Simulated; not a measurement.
# Calculations on GeS

### Relaxation

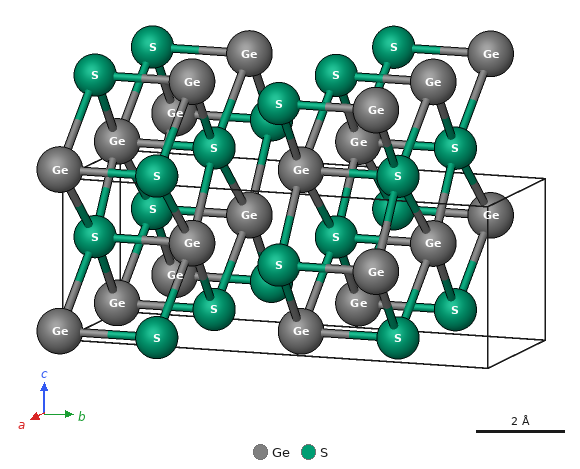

Starting structure of solid GeS (set up in Cmcm). The picture is a ball-and-stick view of the conventional cell (2 times the calculation's cell), repeated 2 × 1 × 2 with one cell outlined, seen slightly off an axis. Lengths and directions refer to the drawn axes.

Case: volume × 0.94, shape and atoms relaxed.

Level of theory: DFT PBE+D3(BJ), scalar-relativistic, plane waves, PAW.

The input:
```yaml
crystal:
  lattice:
    - [1.882295633, -5.1740026851, 0.0]
    - [1.882295633, 5.1740026851, 0.0]
    - [0.0, 0.0, 3.7492237227]
  atoms:
    - { symbol: Ge, position: [0.8717523971, 0.1282476029, 0.25] }
    - { symbol: Ge, position: [0.1282476029, 0.8717523971, 0.75] }
    - { symbol: S, position: [0.6437417053, 0.3562582947, 0.25] }
    - { symbol: S, position: [0.3562582947, 0.6437417053, 0.75] }
basis:
  ecutwfc: 420
kpoints:
  mp_grid: { grid: [10, 10, 10] }
hamiltonian:
  xc: pbe
  dispersion: d3bj
scf:
  occupations: { method: gaussian, width: 0.02 }
output:
  forces: true
  stress: true
  eigenvalues: true
relax:
  adjacent_minimum: "off"
  f_tol: 0.01
  max_steps: 30
  cell: { stress_tol: 0.1, fix: [volume] }
```

Run as
```bash
dft run input.yaml --threads 1 --pin off --max-ram 2560MiB --backend cpu --events-out ev --progress --plain --runs-dir out
```

**Predict the outcome.**

The energy falls by 6.0 meV per cell of the calculation in 4 accepted moves (5 points after the start). The largest force component goes from 0.2 to 0.00062 eV/Å. Pressure: 3.71 GPa at the start and 2.88 GPa at the end. At 1 point the geometry stayed and the basis and grid were re-selected for the new cell (energy shift of less than 0.05 meV per cell of the calculation at most each time). The largest moves relative to the cell, 0.026 Å, are those of Ge1 and Ge2. Ge1 goes along −b. Largest moves by element: Ge 0.026 Å, S 0.006 Å. The drawn cell changes at constant volume: a 3.765 → 3.778 Å (+0.4 %), b 10.348 → 10.308 Å (−0.4 %), c 3.749 → 3.750 Å (0.0 %). Near-neighbour distances that change, for instance: Ge1–S3 2.359 → 2.382 Å, Ge1–S4 2.661 → 2.668 Å. The space group stays Cmcm (No. 63).

### Relaxation

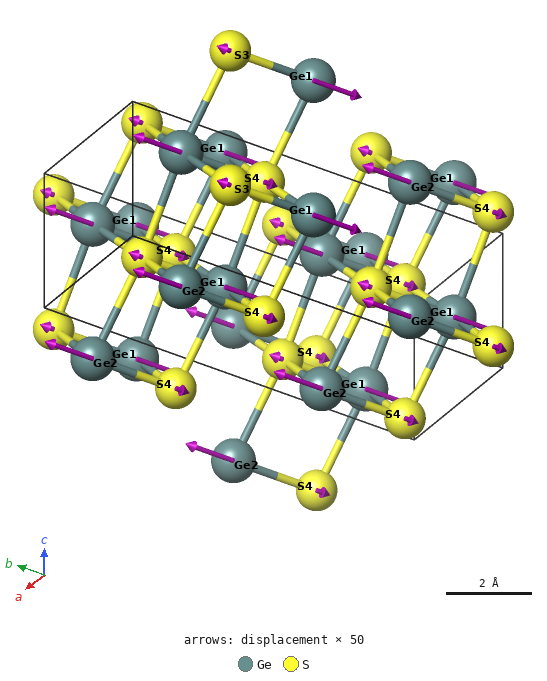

A relaxation of a crystal of GeS (set up in Cmcm). The starting structure is drawn; purple arrows show the displacements (the part carried along by the change of the cell is left out), 50 times their true length.

Style: ball-and-stick. Shown: the conventional cell (2 times the calculation's cell), from a free direction. Lengths and directions refer to the drawn axes.

Case: volume × 0.97, shape and atoms relaxed.

All numbers below come from DFT PBE+D3(BJ), scalar-relativistic, plane waves, PAW. Settings: plane-wave cutoff 420 eV; k-point mesh 10 × 10 × 10; occupations gaussian; smearing width 0.02 eV; no spin polarisation; cell relaxed at fixed volume; force threshold 0.01 eV/Å; at most 30 steps.

Q: Which element moves most?

A: Germanium: up to 0.028 Å, against 0.008 Å for sulfur.

Q: What did the optimiser do to the structure, and how much energy did it gain?

A: After 4 accepted moves (5 points after the start) the energy has fallen by 1.6 meV per atom. Largest force component: 0.2 eV/Å at the start, 0.0013 eV/Å at the end. Pressure: 2.13 GPa at the start and 1.24 GPa at the end. The SCF was repeated once at an unchanged geometry on a basis and grid sized afresh for the cell, which shifted the energy by less than 0.05 meV per atom at most. The largest moves relative to the cell, 0.028 Å, are those of Ge1 and Ge2. Ge1 goes along −b. Largest moves by element: Ge 0.028 Å, S 0.008 Å. The drawn cell changes at constant volume: a 3.793 → 3.804 Å (+0.3 %), b 10.508 → 10.457 Å (−0.5 %), c 3.781 → 3.789 Å (+0.2 %). Some distances before and after: Ge1–S3 2.360 → 2.384 Å, Ge1–S4 2.682 → 2.689 Å. The space group stays Cmcm (No. 63). Cost: 90 s on 1 thread of Arm Neoverse V2 (shared host), peak memory 0.55 GiB.

### A change

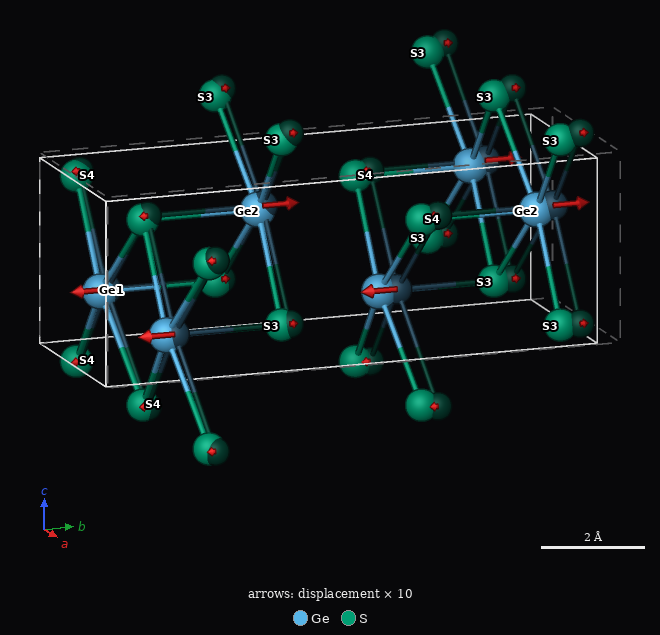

Crystalline GeS (set up in Cmcm), drawn pale, and a changed version of it, drawn solid. The red arrows show how the atoms are displaced (without the part that the change of the cell carries along), magnified 10 times. The picture is a ball-and-stick view of the conventional cell (2 times the calculation's cell), seen slightly off an axis. Lengths and directions refer to the drawn axes.

All numbers below come from an electronic-structure code, DFT PBE+D3(BJ), scalar-relativistic, plane waves, PAW. (plane-wave cutoff 420 eV; k-point mesh 10 × 10 × 10; occupations gaussian; smearing width 0.02 eV; no spin polarisation)

**Describe the change and its computed effect.**

The volume is changed by −9.0 %. The cell's shape and the atoms are relaxed at that volume. It costs 23.6 meV per atom. The pressure goes from 0.0 to 4.9 GPa. The principal stresses (compression positive) are 5.0 GPa along a and 4.9 GPa across it. The volume changes by −9.0 %, with a 3.832 → 3.745 Å (−2.3 %), b 10.615 → 10.168 Å (−4.2 %), c 3.820 → 3.713 Å (−2.8 %). The largest moves relative to the cell, 0.077 Å, are those of Ge1 and Ge2. Ge2 goes along +b. Largest moves by element: Ge 0.077 Å, S 0.019 Å. Among the bonded contacts that change: Ge–S 2.709 → 2.644 Å, Ge–S 2.384 → 2.379 Å. The space group stays Cmcm (No. 63).
